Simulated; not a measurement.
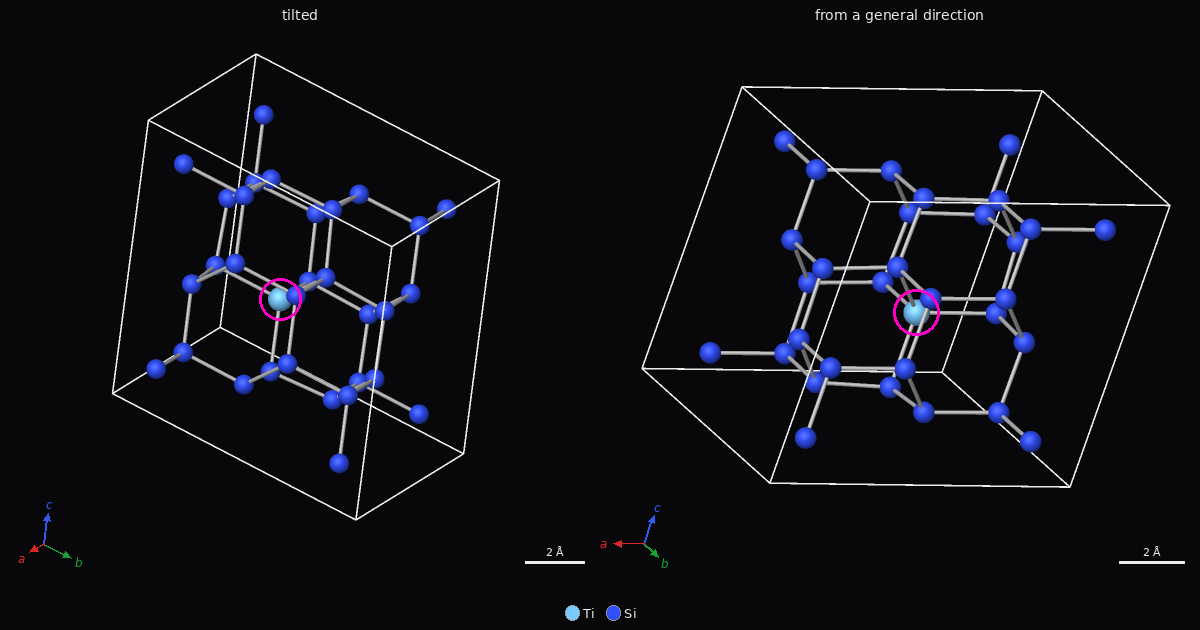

An orthographic ball-and-stick view of the structure, slightly off an axis and from a general direction. The edges of the supercell are marked. The host is Si, in a cell of 32 sites, and the cell carries a charge of +1. A ring marks the defect's site.

> What imperfection does the supercell contain?

Titanium on a silicon site (a substitutional impurity). It is bonded to four Si in a tetrahedral arrangement at about 2.5 Å.

The numbers come from DFT PBEsol, scalar-relativistic, plane waves, PAW, using E_cut = 420 eV, a 3×3×3 grid in reciprocal space, Gaussian smearing of 0.02 eV, collinear spins.

> Is the defect magnetic?

No net moment in this solution; with an odd number of electrons that comes from partly filled bands.

The atoms were relaxed in the host's cell with DFT PBEsol, scalar-relativistic, plane waves, PAW.

Run time: the PBEsol relaxation behind this (32 atoms in its input) took 5.3 min of wall time on 4 threads of Arm Neoverse V1, with a peak memory of 2.5 GiB. The machine was shared, and the program was a development build.
